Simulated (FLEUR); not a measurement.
```xyz
8
Lattice="4.9096 0.0000 0.0000 0.0000 0.0000 -4.9096 0.0000 4.9096 0.0000" Properties=species:S:1:pos:R:3 pbc="T T T"
Hf    2.4548    0.0000   -2.4548
Hf    0.0000    2.4548   -2.4548
Hf    0.0000    0.0000    0.0000
Hf    2.4548    2.4548    0.0000
N     1.2274    1.2274   -3.6822
N     3.6822    3.6822   -3.6822
N     3.6822    1.2274   -1.2274
N     1.2274    3.6822   -1.2274
```

Space group F-43m; a cell that goes back to a database of computed crystals (as listed there, or changed since), not necessarily the ambient phase.

Computed with Kohn-Sham DFT of a periodic cell, SCAN, all-electron (FLEUR MaX-R8.1 (later development tree)).

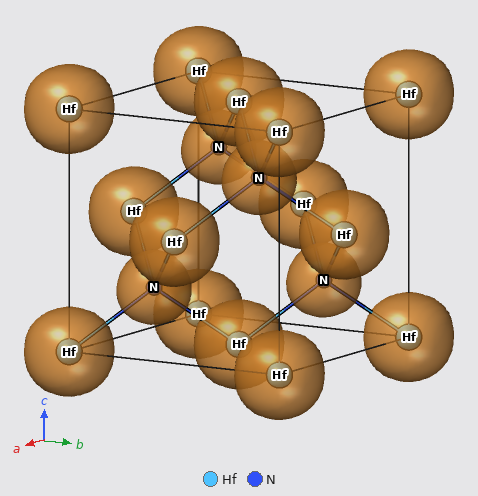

HfN. Isosurface of the total electron density at 1 e/Å³ (orange), seen at an oblique angle. Sticks mark near contacts.

The calculation treats all electrons.

Question: Which contacts does the surface bridge?

Answer: At this value the density breaks into separate islands. It bridges none of the near contacts. It is pinched off along the sampled Hf–N (2.13 Å) contacts. On the grid the lowest density along these lines, outside the cores, is 0.67 e/Å³ (Hf–N, 2.13 Å).

Time and hardware: the SCAN band structure behind this (2 atoms in its input) took 1.7 min on one thread of Arm Neoverse V2. Launch command: `inpgen -f crystal.txt -profile fastHighL; fleur_MPI; fleur_MPI (bands)`. The host was shared, so the time is rough.
